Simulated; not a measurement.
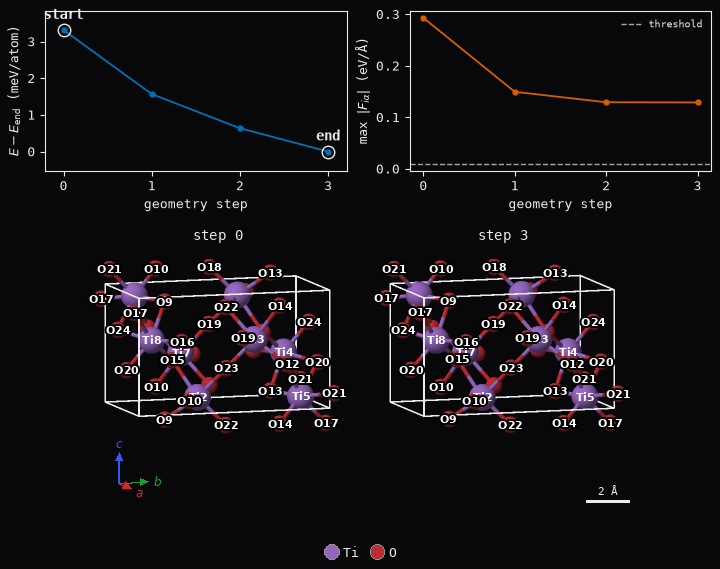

First and last geometry of a relaxation of crystalline TiO2 (set up in Pbca), with the history of the run. A ball-and-stick model of the cell of the calculation, seen slightly off an axis.

Case: volume × 1.06, shape and atoms relaxed.

Theory: DFT PBE, scalar-relativistic, plane waves, PAW.

The input:
```yaml
crystal:
  lattice:
    - [5.271634076, 0.0, 0.0]
    - [0.0, 9.4393836975, 0.0]
    - [0.0, 0.0, 5.6114197327]
  atoms:
    - { symbol: Ti, position: [0.1379641015, 0.1289698211, 0.9080593748] }
    - { symbol: Ti, position: [0.6379641015, 0.3710301789, 0.0919406252] }
    - { symbol: Ti, position: [0.8620358985, 0.6289698211, 0.5919406252] }
    - { symbol: Ti, position: [0.3620358985, 0.8710301789, 0.4080593748] }
    - { symbol: Ti, position: [0.8620358985, 0.8710301789, 0.0919406252] }
    - { symbol: Ti, position: [0.3620358985, 0.6289698211, 0.9080593748] }
    - { symbol: Ti, position: [0.1379641015, 0.3710301789, 0.4080593748] }
    - { symbol: Ti, position: [0.6379641015, 0.1289698211, 0.5919406252] }
    - { symbol: O, position: [0.4640834125, 0.2297605215, 0.8917918779] }
    - { symbol: O, position: [0.9640834125, 0.2702394785, 0.1082081221] }
    - { symbol: O, position: [0.5359165875, 0.7297605215, 0.6082081221] }
    - { symbol: O, position: [0.0359165875, 0.7702394785, 0.3917918779] }
    - { symbol: O, position: [0.5359165875, 0.7702394785, 0.1082081221] }
    - { symbol: O, position: [0.0359165875, 0.7297605215, 0.8917918779] }
    - { symbol: O, position: [0.4640834125, 0.2702394785, 0.3917918779] }
    - { symbol: O, position: [0.9640834125, 0.2297605215, 0.6082081221] }
    - { symbol: O, position: [0.8169750015, 0.0101820937, 0.8516888727] }
    - { symbol: O, position: [0.3169750015, 0.4898179063, 0.1483111273] }
    - { symbol: O, position: [0.1830249985, 0.5101820937, 0.6483111273] }
    - { symbol: O, position: [0.6830249985, 0.9898179063, 0.3516888727] }
    - { symbol: O, position: [0.1830249985, 0.9898179063, 0.1483111273] }
    - { symbol: O, position: [0.6830249985, 0.5101820937, 0.8516888727] }
    - { symbol: O, position: [0.8169750015, 0.4898179063, 0.3516888727] }
    - { symbol: O, position: [0.3169750015, 0.0101820937, 0.6483111273] }
basis:
  ecutwfc: 420
kpoints:
  mp_grid: { grid: [6, 4, 6] }
hamiltonian:
  xc: pbe
scf:
  occupations: { method: gaussian, width: 0.02 }
output:
  forces: true
  stress: true
  eigenvalues: true
relax:
  adjacent_minimum: "off"
  f_tol: 0.01
  max_steps: 30
  cell: { stress_tol: 0.1, fix: [volume] }
```

Run as
```bash
dft run input.yaml --threads 4 --pin off --max-ram 10240MiB --backend cpu --events-out ev --progress --plain --runs-dir out
```

Question: What do the curves and the structures tell?

Answer: The run was cut off at its time limit before it had confirmed the relaxation, so the last structure need not be the relaxed one. Over 3 geometry steps the energy falls by 3.3 meV per atom. The largest force component goes from 0.29 to 0.13 eV/Å. Pressure: −11.26 GPa at the start and −9.62 GPa at the end. The largest moves relative to the cell, 0.032 Å, are those of 16 atoms (O9, O10, O11, O12 and others). O16 goes along [−2 −1 −3]. Largest moves by element: O 0.032 Å, Ti 0.015 Å. The drawn cell changes at constant volume: a 5.272 → 5.275 Å (+0.1 %), b 9.439 → 9.400 Å (−0.4 %), c 5.611 → 5.631 Å (+0.4 %). Among the contacts that change: Ti1–O17 2.054 → 2.020 Å, Ti1–O24 2.067 → 2.099 Å, Ti1–O16 2.139 → 2.169 Å, Ti1–Ti5 3.018 → 2.993 Å. The space group stays Pbca (No. 61).

| step | E − E(0), meV/atom | largest force component, eV/Å | pressure, GPa |
| --- | --- | --- | --- |
| 0 | 0.00 | 0.2929 | -11.26 |
| 1 | -1.75 | 0.1494 | -10.65 |
| 2 | -2.68 | 0.1292 | -10.07 |
| 3 | -3.31 | 0.1288 | -9.62 |

The PBE fixed-volume relaxation behind this (24 atoms in its input) was stopped at its time limit after 5.1 min of wall time on 4 threads of Intel Xeon at 2.5 GHz (Skylake/Cascade Lake), with a peak memory of 1.8 GiB. The host was shared with other jobs. The program was a development build.
